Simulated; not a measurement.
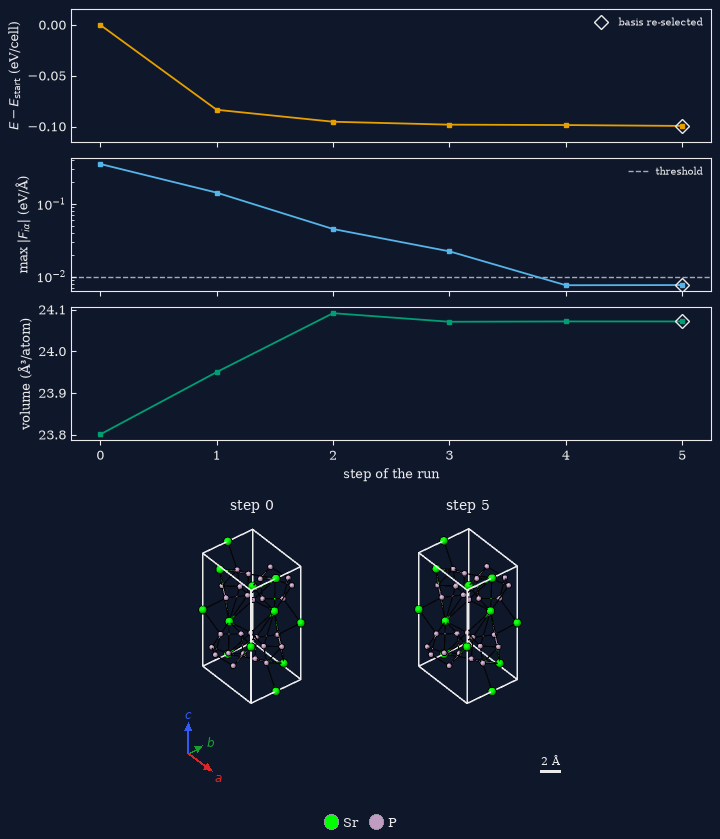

First and last geometry of a relaxation of crystalline Sr3P14 (built on the database_14 type), with the history of the run. The picture is a ball-and-stick view of the cell of the calculation, seen slightly off an axis.

Case: structure listed in a database for this formula (P2_1/c, No. 14).

These are results of an electronic-structure code, DFT PBE, scalar-relativistic, plane waves, PAW, not measurements. Settings: plane-wave cutoff 420 eV; k-point mesh 6 × 2 × 4; occupations gaussian; smearing width 0.02 eV; no spin polarisation; cell and atoms relaxed; force threshold 0.01 eV/Å; at most 80 steps.

What do the curves and the structures tell?

Answer. It converged. Over 4 accepted moves (5 points after the start) the energy falls by 99.4 meV per cell of the calculation. The largest force component goes from 0.36 to 0.0076 eV/Å. The pressure goes from 1.28 to −0.01 GPa. The SCF was repeated once at an unchanged geometry on a basis and grid sized afresh for the cell, which shifted the energy by 0.9 meV per cell of the calculation at most. The largest moves relative to the cell, 0.059 Å, are those of P atoms. Largest moves by element: P 0.059 Å, Sr 0.032 Å. Cell: a 6.368 → 6.384 Å (+0.2 %), b 12.802 → 12.869 Å (+0.5 %), c 11.775 → 11.828 Å (+0.5 %). Volume +1.1 %. Among the contacts that change: P–Sr 3.714 → 3.761 Å, P–Sr 3.353 → 3.398 Å, P–Sr 3.558 → 3.588 Å, P–Sr 3.630 → 3.660 Å. The space group stays P2_1/c (No. 14).

The PBE cell relaxation behind this (34 atoms in its input) took 8.4 min (wall time) on 4 threads of Intel Xeon Platinum 8259CL (Skylake/Cascade Lake), with a peak memory of 3.9 GiB. Command: `dft run input.yaml --threads 4 --pin off --max-ram 10240MiB --backend cpu --events-out ev --progress --plain --runs-dir out`. The host was shared with other jobs. The program was a development build.
